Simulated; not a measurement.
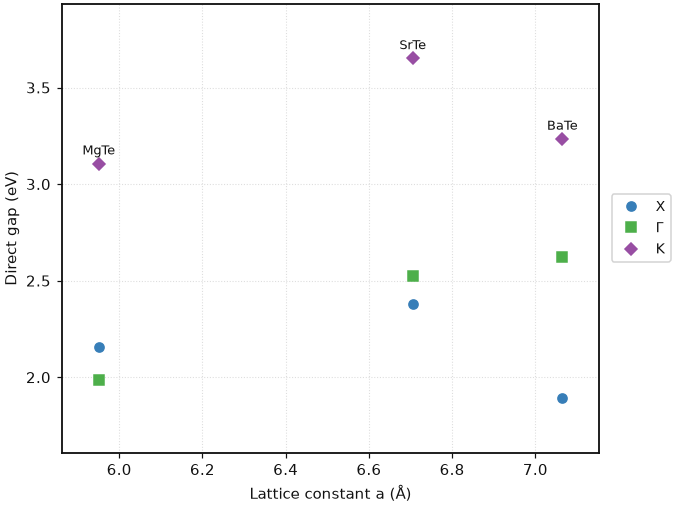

Direct gap at each named k point, for three rocksalt crystals against the lattice constant, each in a cell relaxed with r2SCAN. All by the program with LDA, without spin-orbit coupling, no moments; potentials: built-in PAW set.

Q: How does the value at Γ change from Mg to Ba?

A: MgTe 1.99, SrTe 2.53 and BaTe 2.62 eV: it rises at each step to the heavier element.

| compound | a (Å) | k mesh | X (eV) | Γ (eV) | K (eV) | smallest gap found (eV) |
| --- | --- | --- | --- | --- | --- | --- |
| MgTe | 5.951 | 8×8×8 | 2.16 | 1.99 | 3.11 | 0.35 |
| SrTe | 6.705 | 6×6×6 | 2.38 | 2.53 | 3.65 | 1.65 |
| BaTe | 7.065 | 6×6×6 | 1.89 | 2.62 | 3.23 | 1.53 |

The PAW data sets were made with another functional. LDA, GGA and most meta-GGA functionals understate gaps. Spin-orbit coupling is left out, which matters for Ba and Te. The usual form of MgTe is wurtzite or NiAs-type. In MgTe, SrTe and BaTe the smallest gap is indirect or lies off these points.

Time and hardware: 3 timed runs behind this (LDA single point; inputs of 2 atoms) took 1 to 2.7 s of wall time each, on 2 threads of AMD EPYC 7R13 (Zen 3) or Arm Neoverse N1 (where recorded). Some hosts were shared, so the times are rough. The program was a development build.
